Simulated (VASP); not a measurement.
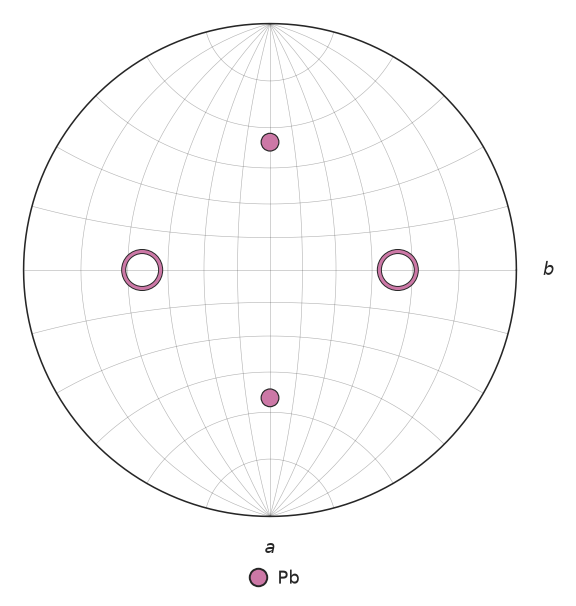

For PbClF, an entry of the Crystallography Open Database, as set up for an electronic-structure calculation: directions from one fluorine atom at (1/2, 1/2, 0) to its bonded neighbours, in stereographic projection down c (filled: above the plane of the page or in it, open: below). The drawing is computed from the coordinates (standard cell, symmetry found to 0.002 Å).

Neighbours are counted up to 2.89 Å for Pb; other elements are left out.

```yaml
crystal:
  lattice:
    - [4.10600, 0.00000, 0.00000]
    - [0.00000, 4.10600, 0.00000]
    - [0.00000, 0.00000, 7.23000]
  atoms:
    - { symbol: Pb, position: [0.50000, 0.00000, 0.80000] }
    - { symbol: Pb, position: [0.00000, 0.50000, 0.20000] }
    - { symbol: Cl, position: [0.50000, 0.00000, 0.35000] }
    - { symbol: Cl, position: [0.00000, 0.50000, 0.65000] }
    - { symbol: F, position: [0.50000, 0.50000, 0.00000] }
    - { symbol: F, position: [0.00000, 0.00000, 0.00000] }
```

Q: How many neighbours are there, and at what angles?

A: 4: 4 Pb at 2.51 Å. Angles between bonds: 109° (4×), 110° (2×).

Q: What is the site's symmetry in the crystal?

A: Point group -42m (D2d), order 8: one −4 axis, two twofold axes, two mirror planes. In No. 129, P4/nmm, origin choice 1 this is Wyckoff position 2a.

Cost: the PBE single point behind this (6 atoms in its input) took 2.7 min (wall time) on one MPI rank of AMD EPYC 7R13 (Zen 3). Command: `mpirun -np 1 vasp_std > vasp.out`. The host was shared, so the time is rough.
